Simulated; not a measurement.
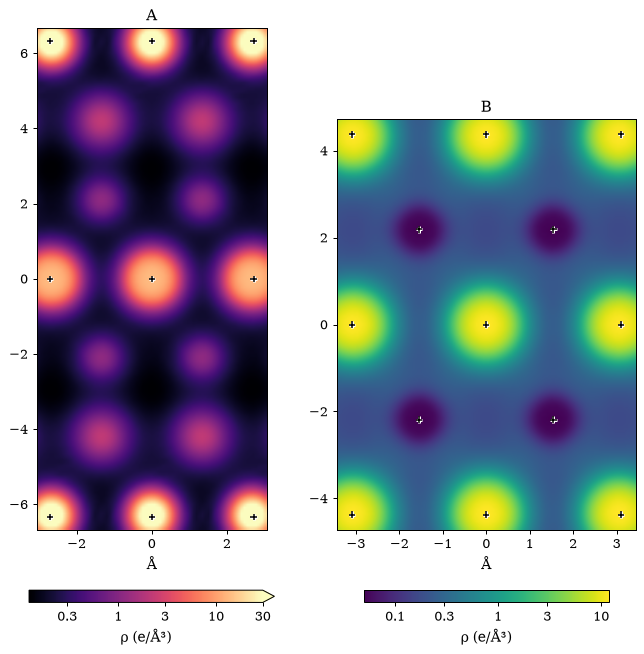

The valence charge density (pseudo) of 2 systems, each on a plane through atoms (crosses mark nuclei in the plane).

Computed with Kohn-Sham DFT of a periodic cell, r2SCANh, built-in PAW.

System 1: AlPt, the (101̄) plane of the conventional cell. Space group Pm-3m; a cell that goes back to a database of computed crystals (as listed there, or changed since), not necessarily the ambient phase; computed pressure about −5 GPa in this cell.

```
CELL_PARAMETERS angstrom
3.09155 0.00000 0.00000
0.00000 3.09155 0.00000
0.00000 0.00000 3.09155
ATOMIC_POSITIONS crystal
Pt 0.50000 0.50000 0.50000
Al 0.00000 0.00000 0.00000
```

System 2: CuPd, the (100) plane of the conventional cell. Space group R-3m; a cell that goes back to a database of computed crystals (as listed there, or changed since), not necessarily the ambient phase.

> Which map belongs to which system?

Panel A is system 2, CuPd: the plane holds Pd and Cu. Pd–Pd (2.71 Å): ρ is about 0.32 e/Å³ halfway. Panel B is system 1, AlPt: the plane holds Pt and Al. Al–Pt (2.68 Å): ρ at the midpoint is about 0.34 e/Å³.

Run times: of two timed runs behind this (r2SCANh single point; inputs of 2 atoms), the shorter took 12 s of wall time and the longer 21 s, on one NVIDIA H100 GPU, with 2 threads of AMD EPYC 7R13 (Zen 3). The hosts were shared, and the program was a development build.
